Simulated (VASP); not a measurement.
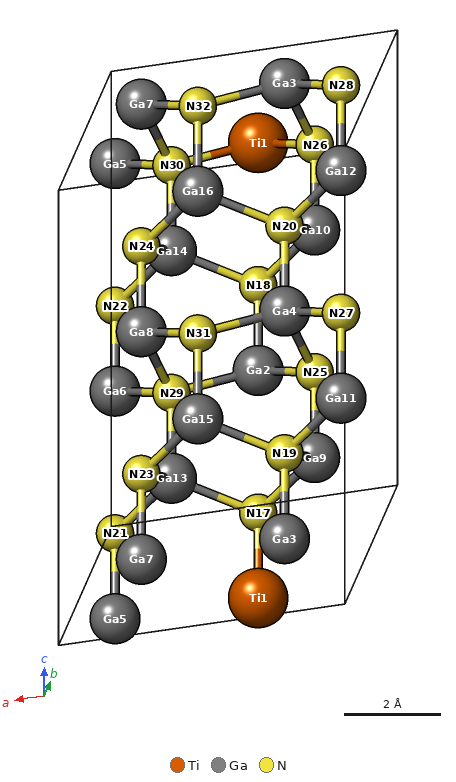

Fig. 1: The input geometry of the first run (ball-and-stick view of the cell of the calculation, seen at an oblique angle; atoms are numbered from 1 in the order of the input).

## TiGa₁₅N₁₆: one change and its effect

System: TiGa₁₅N₁₆ (defect cell, 32 atoms in the cell).
Method of the first run: Kohn-Sham DFT of a periodic cell, PBEsol, DFT+U, VASP PAW PBE potentials, recommended, spin-polarised (VASP 6.6.1).

The structure derives from an entry of the Crystallography Open Database. 

### INCAR, the first run
```
SYSTEM = TiGa15N16
  ALGO = Normal
  EDIFF = 1E-5
  ENCUT = 450
  GGA = PS
  ISIF = 2
  ISMEAR = 0
  ISPIN = 2
  LASPH = .TRUE.
  LCHARG = .FALSE.
  LDAU = .TRUE.
  LDAUJ = 0 0 0
  LDAUL = 2 -1 -1
  LDAUPRINT = 1
  LDAUTYPE = 2
  LDAUU = 3 0 0
  LMAXMIX = 4
  LORBIT = 11
  LREAL = Auto
  LWAVE = .FALSE.
  MAGMOM = 1 0 0 0 0 0 0 0 0 0 0 0 0 0 0 0 0 0 0 0 0 0 0 0 0 0 0 0 0 0 0 0
  NELM = 120
  PREC = Accurate
  SIGMA = 0.03
```

### KPOINTS, the first run
```
k-points
0
G
  3 3 2
  0 0 0
```

### POSCAR, the first run
```
TiGa15N16
1.0
    6.3800000000      0.0000000000      0.0000000000
   -3.1900000000      5.5252420762      0.0000000000
    0.0000000000      0.0000000000     10.3780000000
Ti Ga N
1 15 16
Direct
    0.3333333333      0.1666666667      0.0000000000
    0.3333333333      0.1666666667      0.5000000000
    0.3333333333      0.6666666667      0.0000000000
    0.3333333333      0.6666666667      0.5000000000
    0.8333333333      0.1666666667      0.0000000000
    0.8333333333      0.1666666667      0.5000000000
    0.8333333333      0.6666666667      0.0000000000
    0.8333333333      0.6666666667      0.5000000000
    0.1666666667      0.3333333333      0.2500000000
    0.1666666667      0.3333333333      0.7500000000
    0.1666666667      0.8333333333      0.2500000000
    0.1666666667      0.8333333333      0.7500000000
    0.6666666667      0.3333333333      0.2500000000
    0.6666666667      0.3333333333      0.7500000000
    0.6666666667      0.8333333333      0.2500000000
    0.6666666667      0.8333333333      0.7500000000
    0.3333333333      0.1666666667      0.1875000000
    0.3333333333      0.1666666667      0.6875000000
    0.3333333333      0.6666666667      0.1875000000
    0.3333333333      0.6666666667      0.6875000000
    0.8333333333      0.1666666667      0.1875000000
    0.8333333333      0.1666666667      0.6875000000
    0.8333333333      0.6666666667      0.1875000000
    0.8333333333      0.6666666667      0.6875000000
    0.1666666667      0.3333333333      0.4375000000
    0.1666666667      0.3333333333      0.9375000000
    0.1666666667      0.8333333333      0.4375000000
    0.1666666667      0.8333333333      0.9375000000
    0.6666666667      0.3333333333      0.4375000000
    0.6666666667      0.3333333333      0.9375000000
    0.6666666667      0.8333333333      0.4375000000
    0.6666666667      0.8333333333      0.9375000000
```

Command:
```bash
cat potpaw_PBE.64/Ti_sv/POTCAR potpaw_PBE.64/Ga_d/POTCAR potpaw_PBE.64/N/POTCAR > POTCAR
mpirun -np 1 vasp_std > vasp.out
```

Hardware: 1 thread of Intel Xeon (Sapphire Rapids), 256 GiB of memory available, shared host.

### OSZICAR and lines of OUTCAR (the first run)
```
N       E                     dE             d eps       ncg     rms          rms(c)
DAV:   1     0.452377684984E+04    0.45238E+04   -0.99068E+04  4304   0.279E+03
DAV:   2     0.990835729805E+03   -0.35329E+04   -0.33347E+04  4152   0.813E+02
DAV:   3    -0.811234290667E+02   -0.10720E+04   -0.99728E+03  5110   0.289E+02
DAV:   4    -0.230743841282E+03   -0.14962E+03   -0.14503E+03  5034   0.110E+02
DAV:   5    -0.247569958391E+03   -0.16826E+02   -0.16725E+02  7024   0.364E+01    0.352E+01
DAV:   6    -0.212534011664E+03    0.35036E+02   -0.14134E+02  7208   0.618E+01    0.137E+01
DAV:   7    -0.214182895722E+03   -0.16489E+01   -0.41457E+01  5080   0.205E+01    0.124E+01
DAV:   8    -0.213276527976E+03    0.90637E+00   -0.39684E+00  5176   0.911E+00    0.757E+00
DAV:   9    -0.213219750991E+03    0.56777E-01   -0.13285E+00  6528   0.455E+00    0.356E+00
DAV:  10    -0.213228331975E+03   -0.85810E-02   -0.46978E-01  5768   0.350E+00    0.204E+00
DAV:  11    -0.213210223450E+03    0.18109E-01   -0.10232E-01  5376   0.156E+00    0.111E+00
DAV:  12    -0.213205094507E+03    0.51289E-02   -0.52961E-02  5744   0.108E+00    0.558E-01
DAV:  13    -0.213204068883E+03    0.10256E-02   -0.10829E-02  6648   0.673E-01    0.146E-01
DAV:  14    -0.213204948999E+03   -0.88012E-03   -0.64578E-03  5144   0.338E-01    0.132E-01
DAV:  15    -0.213204911247E+03    0.37752E-04   -0.14829E-03  5168   0.276E-01    0.839E-02
DAV:  16    -0.213204941264E+03   -0.30017E-04   -0.24101E-04  5728   0.247E-01    0.347E-02
DAV:  17    -0.213204957592E+03   -0.16328E-04   -0.83849E-05  5288   0.116E-01    0.154E-02
DAV:  18    -0.213204968208E+03   -0.10616E-04   -0.10568E-04  4688   0.721E-02    0.119E-02
DAV:  19    -0.213204968680E+03   -0.47167E-06   -0.14451E-05  3216   0.488E-02
   1 F= -.21320497E+03 E0= -.21320400E+03  d E =-.192791E-02  mag=    -0.8882
[... from OUTCAR:]
  free energy    TOTEN  =      -213.20496868 eV
  energy without entropy =     -213.20304077  energy(sigma->0) =     -213.20400473
 E-fermi :   8.1838     XC(G=0): -11.9010     alpha+bet :-13.5607
  free  energy   TOTEN  =      -213.2049686798 eV
  energy  without entropy=     -213.2030407744  energy(sigma->0) =     -213.20400473
```

For the second run the input was changed thus:
```diff
-  ISPIN = 2
-  MAGMOM = 1 0 0 0 0 0 0 0 0 0 0 0 0 0 0 0 0 0 0 0 0 0 0 0 0 0 0 0 0 0 0 0
```

What does this change do to the results?

With the same functional and potentials, the second run lies 6.2 meV per atom higher. The largest force goes from 1.075 to 0.535 eV/Å. The SCF takes 16 iterations against 19. On the same kind of shared host the second run took about 0.52 times as long.

### OSZICAR and lines of OUTCAR (the second run)
```
N       E                     dE             d eps       ncg     rms          rms(c)
DAV:   1     0.453566337142E+04    0.45357E+04   -0.98670E+04  2144   0.280E+03
DAV:   2     0.986732372875E+03   -0.35489E+04   -0.33640E+04  2064   0.813E+02
DAV:   3    -0.880057214499E+02   -0.10747E+04   -0.10061E+04  2604   0.289E+02
DAV:   4    -0.231299442974E+03   -0.14329E+03   -0.13894E+03  2512   0.109E+02
DAV:   5    -0.247772678068E+03   -0.16473E+02   -0.16389E+02  3536   0.365E+01    0.348E+01
DAV:   6    -0.212652307598E+03    0.35120E+02   -0.14472E+02  3592   0.623E+01    0.137E+01
DAV:   7    -0.214377905450E+03   -0.17256E+01   -0.41815E+01  2512   0.206E+01    0.121E+01
DAV:   8    -0.213225008424E+03    0.11529E+01   -0.37892E+00  2568   0.928E+00    0.730E+00
DAV:   9    -0.213071706054E+03    0.15330E+00   -0.17129E+00  3152   0.674E+00    0.209E+00
DAV:  10    -0.213023593155E+03    0.48113E-01   -0.37127E-01  2864   0.417E+00    0.160E+00
DAV:  11    -0.213005823254E+03    0.17770E-01   -0.13965E-01  3080   0.147E+00    0.747E-01
DAV:  12    -0.213006737022E+03   -0.91377E-03   -0.18212E-02  2568   0.101E+00    0.496E-01
DAV:  13    -0.213005687490E+03    0.10495E-02   -0.83468E-03  2872   0.913E-01    0.113E-01
DAV:  14    -0.213005838189E+03   -0.15070E-03   -0.23548E-03  2856   0.421E-01    0.570E-02
DAV:  15    -0.213005906697E+03   -0.68507E-04   -0.10092E-03  2888   0.135E-01    0.291E-02
DAV:  16    -0.213005909838E+03   -0.31419E-05   -0.41782E-05  2088   0.117E-01
   1 F= -.21300591E+03 E0= -.21299956E+03  d E =-.127047E-01
[... from OUTCAR:]
  free energy    TOTEN  =      -213.00590984 eV
  energy without entropy =     -212.99320512  energy(sigma->0) =     -212.99955748
 E-fermi :   8.4828     XC(G=0): -11.9061     alpha+bet :-13.5607
  free  energy   TOTEN  =      -213.0059098384 eV
  energy  without entropy=     -212.9932051150  energy(sigma->0) =     -212.99955748
```

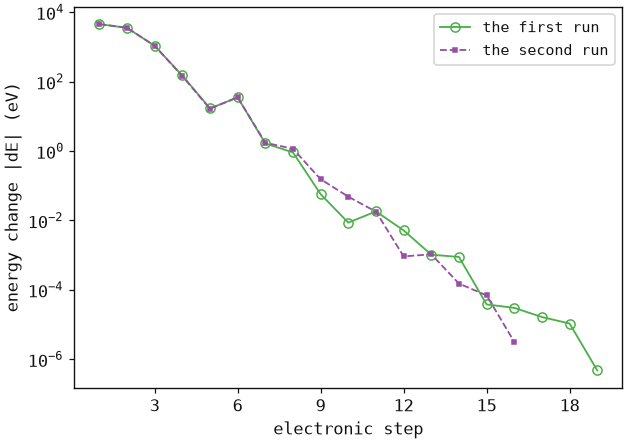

Fig. 2: Convergence of the two runs: energy change |dE| against the electronic step. The first run takes 19 steps in all, and the second run takes 16.

### The two runs side by side

| quantity | the first run | the second run |
| --- | --- | --- |
| outcome | converged | converged |
| free energy per atom (eV) | −6.6627 | −6.6564 |
| gap on the mesh (eV) | 0.00 | 0.00 |
| net moment of the cell (μB) | −0.89 | – |
| largest force (eV/Å) | 1.075 | 0.535 |
| SCF iterations | 19 | 16 |
| irreducible k-points | 6 | 6 |
| plane waves at Γ | 7950 | 7950 |

For the second run: The cell holds an odd number of electrons but the run has no spin polarisation.

Cost: of two timed runs behind this (PBEsol+U single point; inputs of 32 atoms), the shorter needed 12 min of wall time and the longer 23 min, on one MPI rank of Intel Xeon Platinum 8488C (Sapphire Rapids). The machines were shared, so the times are rough.
